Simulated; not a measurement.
## Single-point calculation of TiCo$_{2}$ (part 2 of 2)

The same run, continued: TiCo$_{2}$ (6 atoms in the cell); DFT r2SCAN, scalar-relativistic, plane waves, PAW, spin-polarised; cutoff 500 eV, 10×10×10 k-mesh, Gaussian smearing of 0.1 eV, collinear spins. The structure derives from an entry of the Crystallography Open Database. It belongs to a series of runs on one base structure; here: volume × 1.10.

Geometry of the input (Å; fractional positions):
```
0.0000  3.4516  3.4516
3.4516  0.0000  3.4516
3.4516  3.4516  0.0000
Ti 0.5000  0.5000  0.5000
Ti 0.7500  0.7500  0.7500
Co 0.1250  0.1250  0.1250
Co 0.6250  0.1250  0.1250
Co 0.1250  0.1250  0.6250
Co 0.1250  0.6250  0.1250
```

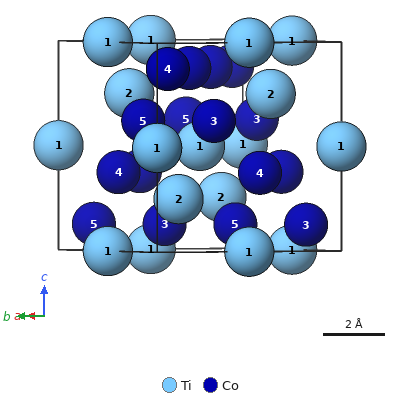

Fig. 1: The structure as given in the input (spheres-only view of the cell 4 times as large as that of the calculation, set on its symmetry axes, seen at an oblique angle; atoms are numbered from 1 in the order of the input). An atom can appear more than once, as a periodic image.

### What the program printed, continued
```
SCF iter   1: F=—  HF=-25535.500585 eV  |F-HF|=—  |Δ(HF+E_count)|=         —  Δρ=6.43e-2 (↑2.86e-2 ↓6.43e-2)  dr2=6.15e0  dr2_τ=4.47e-2  dr2_m=3.55e-1  M=4.930 μB ∫|m|=8.098 μB  β_m=1.00  ethr=3.10e-3  ⟨swp⟩=4.8  Hψ=16816  notcnv=0  defer=34
Mixer restart at iter 1: flushing history
preconditioner: auto → Kerker (q_TF=auto, 2.780 Å⁻¹)  [metal: Δε(μ)=0.006 eV  Ē_g=5.571 eV  σ=0.100 eV  W_gap=0.03  n_scr=26 (ndim 8)  ℏωp=27.2 eV  f_vac=0.000  D(μ)=5.89/eV (n_scr^D=58)]
spin=Collinear: Kerker preconditioning applied to the charge; magnetization (m = ρ↑ − ρ↓) channel mixes plain (no charge-response kernel on spin).
SCF iter   2: F=—  HF=-25534.153369 eV  |F-HF|=—  |Δ(HF+E_count)|=    1.35e0  Δρ=2.42e-2 (↑2.42e-2 ↓2.41e-2)  dr2=3.42e0  dr2_τ=2.06e-2  dr2_m=3.39e-2  M=4.687 μB ∫|m|=8.434 μB  β_m=1.00  ethr=3.10e-3  ⟨swp⟩=2.5  Hψ=9835  notcnv=0  defer=504  κ⁻¹=1.0e0(r=1)
SCF iter   3: F=—  HF=-25534.861163 eV  |F-HF|=—  |Δ(HF+E_count)|=   7.08e-1  Δρ=1.80e-2 (↑1.80e-2 ↓1.70e-2)  dr2=2.27e0  dr2_τ=2.23e-3  dr2_m=2.53e-3  M=4.541 μB ∫|m|=8.595 μB  β_m=1.00  ethr=3.10e-3  ⟨swp⟩=2.0  Hψ=6764  notcnv=0  defer=517  κ⁻¹=6.5e-2(r=2)
SCF iter   4: F=—  HF=-25535.829487 eV  |F-HF|=—  |Δ(HF+E_count)|=   9.68e-1  Δρ=9.11e-3 (↑8.45e-3 ↓9.11e-3)  dr2=3.88e-1  dr2_τ=3.62e-3  dr2_m=9.72e-4  M=4.315 μB ∫|m|=8.805 μB  β_m=1.00  ethr=2.47e-3  ⟨swp⟩=3.2  Hψ=10050  notcnv=0  defer=492  κ⁻¹=1.4e-2(r=3)
SCF iter   5: F=—  HF=-25535.861000 eV  |F-HF|=—  |Δ(HF+E_count)|=   3.15e-2  Δρ=7.12e-3 (↑6.03e-3 ↓7.12e-3)  dr2=1.30e-1  dr2_τ=2.34e-3  dr2_m=1.99e-3  M=4.314 μB ∫|m|=8.840 μB  β_m=1.00  ethr=4.21e-4  ⟨swp⟩=2.1  Hψ=7058  notcnv=0  defer=491  κ⁻¹=6.8e-3(r=4)
SCF iter   6: F=—  HF=-25535.983333 eV  |F-HF|=—  |Δ(HF+E_count)|=         —  Δρ=7.89e-3 (↑2.62e-3 ↓7.89e-3)  dr2=3.19e-2  dr2_τ=6.28e-4  dr2_m=1.54e-2  M=4.275 μB ∫|m|=9.246 μB  β_m=1.00  ethr=1.41e-4  ⟨swp⟩=2.1  Hψ=10045  notcnv=0  defer=491
Mixer restart at iter 6: flushing history
SCF iter   7: F=—  HF=-25535.991697 eV  |F-HF|=—  |Δ(HF+E_count)|=   8.36e-3  Δρ=5.84e-3 (↑1.77e-3 ↓5.84e-3)  dr2=3.44e-2  dr2_τ=4.78e-4  dr2_m=5.07e-3  M=4.224 μB ∫|m|=9.436 μB  β_m=1.00  ethr=3.46e-5  ⟨swp⟩=1.5  Hψ=6611  notcnv=0  defer=491  κ⁻¹=1.0e0(r=1)
SCF iter   8: F=—  HF=-25535.995336 eV  |F-HF|=—  |Δ(HF+E_count)|=   3.64e-3  Δρ=3.16e-3 (↑1.74e-3 ↓3.16e-3)  dr2=2.22e-2  dr2_τ=1.53e-4  dr2_m=5.30e-4  M=4.179 μB ∫|m|=9.592 μB  β_m=1.00  ethr=3.46e-5  ⟨swp⟩=1.5  Hψ=6802  notcnv=0  defer=491  κ⁻¹=1.9e-1(r=2)
SCF iter   9: F=—  HF=-25535.996360 eV  |F-HF|=—  |Δ(HF+E_count)|=   1.02e-3  Δρ=9.46e-4 (↑8.42e-4 ↓9.46e-4)  dr2=1.78e-3  dr2_τ=3.54e-5  dr2_m=4.54e-5  M=4.177 μB ∫|m|=9.603 μB  β_m=1.00  ethr=2.42e-5  ⟨swp⟩=2.2  Hψ=8531  notcnv=0  defer=495  κ⁻¹=5.2e-3(r=3)
SCF iter  10: F=—  HF=-25535.996412 eV  |F-HF|=—  |Δ(HF+E_count)|=   5.20e-5  Δρ=9.39e-4 (↑5.28e-4 ↓9.39e-4)  dr2=6.81e-4  dr2_τ=1.47e-5  dr2_m=5.85e-5  M=4.181 μB ∫|m|=9.575 μB  β_m=1.00  ethr=1.94e-6  ⟨swp⟩=2.0  Hψ=8075  notcnv=0  defer=492  κ⁻¹=1.6e-3(r=4)
SCF iter  11: F=—  HF=-25535.997304 eV  |F-HF|=—  |Δ(HF+E_count)|=   8.92e-4  Δρ=5.11e-4 (↑3.83e-4 ↓5.11e-4)  dr2=1.80e-4  dr2_τ=4.87e-6  dr2_m=1.07e-5  M=4.178 μB ∫|m|=9.558 μB  β_m=1.00  ethr=7.40e-7  ⟨swp⟩=2.0  Hψ=8545  notcnv=0  defer=489  κ⁻¹=8.1e-4(r=5)
SCF iter  12: F=—  HF=-25535.997784 eV  |F-HF|=—  |Δ(HF+E_count)|=   4.80e-4  Δρ=3.86e-4 (↑2.18e-4 ↓3.86e-4)  dr2=1.60e-4  dr2_τ=1.11e-6  dr2_m=1.05e-5  M=4.170 μB ∫|m|=9.556 μB  β_m=1.00  ethr=1.96e-7  ⟨swp⟩=2.0  Hψ=9083  notcnv=0  defer=499  κ⁻¹=3.9e-4(r=6)
SCF iter  13: F=—  HF=-25535.997968 eV  |F-HF|=—  |Δ(HF+E_count)|=   1.85e-4  Δρ=3.56e-4 (↑1.39e-4 ↓3.56e-4)  dr2=1.02e-4  dr2_τ=1.07e-6  dr2_m=2.12e-5  M=4.166 μB ∫|m|=9.555 μB  β_m=1.00  ethr=1.74e-7  ⟨swp⟩=2.0  Hψ=7270  notcnv=0  defer=501  κ⁻¹=1.9e-4(r=7)
SCF iter  14: F=—  HF=-25535.998079 eV  |F-HF|=—  |Δ(HF+E_count)|=   1.10e-4  Δρ=1.48e-4 (↑6.38e-5 ↓1.48e-4)  dr2=2.29e-5  dr2_τ=1.63e-7  dr2_m=1.82e-6  M=4.166 μB ∫|m|=9.533 μB  β_m=1.00  ethr=1.10e-7  ⟨swp⟩=2.0  Hψ=10123  notcnv=0  defer=499  κ⁻¹=1.8e-5(r=8)
SCF iter  15: F=—  HF=-25535.998096 eV  |F-HF|=—  |Δ(HF+E_count)|=   1.68e-5  Δρ=5.24e-5 (↑5.24e-5 ↓4.56e-5)  dr2=4.16e-6  dr2_τ=3.72e-8  dr2_m=1.51e-7  M=4.166 μB ∫|m|=9.535 μB  β_m=1.00  ethr=2.49e-8  ⟨swp⟩=2.0  Hψ=7752  notcnv=0  defer=499  κ⁻¹=1.2e-5(r=8)
SCF iter  16: F=—  HF=-25535.998099 eV  |F-HF|=—  |Δ(HF+E_count)|=   3.25e-6  Δρ=3.08e-5 (↑2.25e-5 ↓3.08e-5)  dr2=5.67e-7  dr2_τ=1.28e-8  dr2_m=6.96e-8  M=4.166 μB ∫|m|=9.535 μB  β_m=1.00  ethr=4.52e-9  ⟨swp⟩=2.0  Hψ=8699  notcnv=0  defer=500  κ⁻¹=8.5e-6(r=8)
SCF iter  17: F=—  HF=-25535.998101 eV  |F-HF|=—  |Δ(HF+E_count)|=   2.20e-6  Δρ=2.24e-5 (↑1.62e-5 ↓2.24e-5)  dr2=4.11e-7  dr2_τ=5.78e-9  dr2_m=1.72e-8  M=4.165 μB ∫|m|=9.534 μB  β_m=1.00  ethr=6.16e-10  ⟨swp⟩=2.0  Hψ=9134  notcnv=0  defer=500  κ⁻¹=1.0e-5(r=8)
SCF iter  18: F=—  HF=-25535.998103 eV  |F-HF|=—  |Δ(HF+E_count)|=   2.00e-6  Δρ=6.86e-6 (↑6.86e-6 ↓5.36e-6)  dr2=2.52e-8  dr2_τ=7.75e-10  dr2_m=1.08e-8  M=4.164 μB ∫|m|=9.533 μB  β_m=1.00  ethr=4.47e-10  ⟨swp⟩=2.1  Hψ=10149  notcnv=0  defer=500  κ⁻¹=7.3e-6(r=8)
SCF iter  19: F=—  HF=-25535.998103 eV  |F-HF|=—  |Δ(HF+E_count)|=   4.92e-8  Δρ=4.67e-6 (↑3.13e-6 ↓4.67e-6)  dr2=2.09e-8  dr2_τ=4.02e-10  dr2_m=2.08e-9  M=4.165 μB ∫|m|=9.533 μB  β_m=1.00  ethr=2.74e-11  ⟨swp⟩=2.0  Hψ=9157  notcnv=0  defer=500  κ⁻¹=1.3e-5(r=8)
SCF iter  20: F=—  HF=-25535.998103 eV  |F-HF|=—  |Δ(HF+E_count)|=   9.53e-8  Δρ=2.42e-6 (↑2.34e-6 ↓2.42e-6)  dr2=5.06e-9  dr2_τ=2.30e-10  dr2_m=1.63e-10  M=4.165 μB ∫|m|=9.533 μB  β_m=1.00  ethr=2.27e-11  ⟨swp⟩=2.0  Hψ=9938  notcnv=0  defer=500  κ⁻¹=3.1e-6(r=8)
SCF iter  21: F=-25535.998103 eV  HF=-25535.998103 eV  |F-HF|=1.87e-8  |Δ(HF+E_count)|=   3.25e-8  Δρ=3.26e-6 (↑1.47e-6 ↓3.26e-6)  dr2=2.18e-8  dr2_τ=7.49e-11  dr2_m=1.29e-9  M=4.165 μB ∫|m|=9.532 μB  ethr=5.50e-12  ⟨swp⟩=11.4  Hψ=36934  notcnv=0
SCF 1 converged in 21 iterations: F = -25535.998103 eV  dr2 = 2.18e-8
  greatest PAW one-centre occupation: 1.003 electrons in one spin orbital (limit 2), on the Co atom at site 5 (counted from 0), in its partial waves of l = 1
this state was not tested for a lower state beside it, because the mixer in use, unlike msr1, does not test its closes by its own steps (another_mixer; see scf.mixing.algorithm and scf.lower_state_search)
SCF converged after 21 iterations
Magnetization: 4.1647 μB (48.0824 up, 43.9176 down)
Absolute magnetization: 9.5337 μB (∫|ρ↑−ρ↓|, with the PAW one-centre terms)
Spin contamination: 1.7168 ħ² per cell (⟨S²⟩ above its minimum at these occupations)
Per-site moments (μB) at R_I (Å): [(-0.8642004815068303, 1.1805476113294184), (-0.86420048150683, 1.1805476113294184), (1.7056745570252876, 1.006774385709347), (1.7056745570252871, 1.006774385709347), (1.7056745570252871, 1.006774385709347), (1.7056745570252867, 1.006774385709347)]
Free energy (F): -25535.998103 eV
Harris-Foulkes:  -25535.998103 eV  (|F-HF|=1.87e-8)
Internal energy: -25535.975979 eV  (E = F + TS)
E sigma→0 (E₀):  -25535.987041 eV
Entropy (-TS):   -0.022124 eV (-3.687 meV/atom)
Fermi energy:    15.567116 eV
--- Per-component energies (eV) ---
  E_band       = -1601.238181
  E_kinetic    = 2351.743956
  E_local      = -14916.820413  (includes V_loc(G=0)·N_el)
  E_nonlocal   = 1829.987297
  E_hartree    = 6309.040993
  E_xc         = -814.616293
  E_vxc        = -1183.057801  (∫ρ·V_xc dr)
  E_paw        = -8202.097482  (= ΣΔE_a)
  E_vpaw       = -2378.476589  (= ΣTr[D̂ρ^β])
  E_aug_tail   = 0.000329  (compensation charges beyond the density's cutoff)
  E_vtau       = 77.318063  (kinetic-family band-sum trace: ∫τ·v_τ [+ j·A + Jᵃ·Aᵃ] dr)
  E_ewald      = -12091.526627
  E_core_change = -1.687739  (= ΣΔE_core)
  E_smearing   = -0.022124  (= −TS)
  E_closure    = -0.000000  (closes the sum)
  Σ components = -25535.998103   (vs F -25535.998103, Δ=0.00e0)
--- Forces (eV/Å), atoms counted from 1 ---
  atom   1  Ti     0.00000000     0.00000000     0.00000000
  atom   2  Ti     0.00000000     0.00000000     0.00000000
  atom   3  Co     0.00000000    -0.00000000    -0.00000000
  atom   4  Co     0.00000000    -0.00000000    -0.00000000
  atom   5  Co     0.00000000    -0.00000000     0.00000000
  atom   6  Co     0.00000000    -0.00000000    -0.00000000
  max |Σ_I F_I| component: 2.89e-18 eV/Å
--- Stress (GPa, compression-positive) ---
      -13.802486       0.000000       0.000000
        0.000000     -13.802486      -0.000000
        0.000000       0.000000     -13.802486
  P = ⅓ Tr σ = -13.8025 GPa (-138.025 kbar)
--- Band table (eV; the first three rows and the last of 94) ---
  k-point 0 ↑: bands = ["-84.7753", "-84.7318", "-84.7318", "-84.7318", "-46.6833", "-46.6315", "-46.6315", "-46.6315", "-46.6099", "-46.6099", "-46.5003", "-46.5003", "-46.5003", "-46.3697", "-46.3697", "-46.3697", "-43.6882", "-43.6321", "-18.8878", "-18.8878", "-18.8878", "-18.7528", "-18.7528", "-18.7528", "7.2838", "10.1423", "10.6391", "10.6391", "10.6391", "11.3624", "11.3624", "11.3624", "11.6152", "11.6152", "12.9704", "12.9704", "12.9800", "12.9800", "12.9800", "13.3905", "13.3905", "13.3905", "14.4793", "14.4793", "14.4793", "14.5269", "14.5269", "15.0090", "15.0090", "15.0090", "16.4344", "16.4628", "16.4628", "16.4628", "18.0861", "18.0861", "20.8962", "20.8962", "20.8962", "22.5855", "22.5855"]
  k-point 1 ↑: bands = ["-84.7745", "-84.7326", "-84.7318", "-84.7318", "-46.6783", "-46.6300", "-46.6294", "-46.6294", "-46.6087", "-46.6087", "-46.5027", "-46.5027", "-46.5003", "-46.3764", "-46.3706", "-46.3706", "-43.6871", "-43.6331", "-18.8893", "-18.8893", "-18.8874", "-18.7535", "-18.7513", "-18.7513", "7.3905", "10.1851", "10.6453", "10.6700", "10.6700", "11.3394", "11.3890", "11.3890", "11.6356", "11.6356", "12.8958", "12.8958", "12.9721", "12.9721", "12.9769", "13.2941", "13.3516", "13.3516", "14.1752", "14.1752", "14.4792", "14.7401", "14.7401", "14.8473", "15.2046", "15.2046", "15.7631", "16.4357", "16.4357", "17.1030", "18.0729", "18.0729", "20.3116", "20.7885", "20.7885", "22.7107", "22.7107"]
  k-point 2 ↑: bands = ["-84.7723", "-84.7349", "-84.7318", "-84.7318", "-46.6663", "-46.6251", "-46.6251", "-46.6236", "-46.6038", "-46.6038", "-46.5099", "-46.5099", "-46.5003", "-46.3954", "-46.3727", "-46.3727", "-43.6840", "-43.6360", "-18.8931", "-18.8931", "-18.8868", "-18.7552", "-18.7475", "-18.7475", "7.7026", "10.2912", "10.6733", "10.7577", "10.7577", "11.2739", "11.4566", "11.4566", "11.7076", "11.7076", "12.6906", "12.6906", "12.9601", "12.9601", "12.9687", "13.0297", "13.2430", "13.2430", "13.8284", "13.8284", "14.1659", "14.4790", "15.0507", "15.0507", "15.4591", "15.5071", "15.5071", "16.3632", "16.3632", "17.6207", "18.0481", "18.0481", "19.4164", "20.4598", "20.4598", "22.5145", "22.5145"]
  k-point 46 ↓: bands = ["-82.0501", "-82.0501", "-82.0257", "-82.0257", "-44.6238", "-44.6238", "-43.9700", "-43.9700", "-43.9181", "-43.9181", "-43.8735", "-43.8735", "-43.8703", "-43.8703", "-43.8247", "-43.8247", "-43.7582", "-43.7582", "-19.9020", "-19.9020", "-19.7985", "-19.7985", "-19.6943", "-19.6943", "10.0748", "10.0748", "11.1993", "11.1993", "12.6547", "12.6547", "12.9001", "12.9001", "13.4435", "13.4435", "13.6327", "13.6327", "13.7488", "13.7488", "14.1427", "14.1427", "14.2860", "14.2860", "15.1487", "15.1487", "16.0675", "16.0675", "16.1114", "16.1114", "16.4048", "16.4048", "16.7044", "16.7044", "17.2998", "17.2998", "17.3915", "17.3915", "17.5992", "17.5992", "20.7166", "20.7166", "23.7443"]
--- Löwdin populations: 6 sites ---
  site symbol       q [e]    m [muB]
     0     Ti     11.8068    -1.0759
     1     Ti     11.8068    -1.0759
     2     Co     16.7579     1.6890
     3     Co     16.7579     1.6890
     4     Co     16.7579     1.6890
     5     Co     16.7579     1.6890
  spilling = 0.014725 (of n_electrons = 92.000000)
```

### File populations.tsv
```
# site	symbol	l	j	q_up	q_dn
# orbitals = lowdin
# n_electrons = 92.000000
# spilling = 0.014725
0	Ti	0_3S	-	0.976705	0.976431
0	Ti	0_4S	-	0.495319	0.506469
0	Ti	1_3P	-	2.996887	2.997852
0	Ti	2_3D	-	0.896539	1.960571
1	Ti	0_3S	-	0.976705	0.976431
1	Ti	0_4S	-	0.495319	0.506469
1	Ti	1_3P	-	2.996887	2.997852
1	Ti	2_3D	-	0.896539	1.960571
2	Co	0_3S	-	0.993015	0.993570
2	Co	0_4S	-	0.494648	0.504855
2	Co	1_3P	-	2.998624	2.998835
2	Co	2_3D	-	4.737167	3.037232
3	Co	0_3S	-	0.993015	0.993570
3	Co	0_4S	-	0.494648	0.504855
3	Co	1_3P	-	2.998624	2.998835
3	Co	2_3D	-	4.737167	3.037232
4	Co	0_3S	-	0.993015	0.993570
4	Co	0_4S	-	0.494648	0.504855
4	Co	1_3P	-	2.998624	2.998835
4	Co	2_3D	-	4.737167	3.037232
5	Co	0_3S	-	0.993015	0.993570
5	Co	0_4S	-	0.494648	0.504855
5	Co	1_3P	-	2.998624	2.998835
5	Co	2_3D	-	4.737167	3.037232
```

### Key numbers

| quantity | value |
| --- | --- |
| outcome | converged |
| space group (tolerance 0.01 Å) | Fd-3m (227) |
| electrons treated | 92 |
| free energy | −25535.9981 eV |
| Fermi energy | 15.567 eV |
| gap on the k-point mesh | none (metallic) |
| net moment of the cell | 4.16 μB |
| integrated absolute moment | 9.53 μB |
| pressure | −13.80 GPa |
| largest force (length of the vector) | under 0.001 eV/Å |
| hardware | 1 thread of Intel Xeon @ 2.50GHz (Skylake/Cascade Lake), 189 GiB of memory available, shared host |
| wall time | 4.3 min |
| peak memory | 0.91 GiB |

### Remarks

The electronic state found may not be the lowest one. The program warns: no lower state was ruled out. The cell is under a tension of 13.8 GPa at this level, so it is not at its volume of zero pressure.
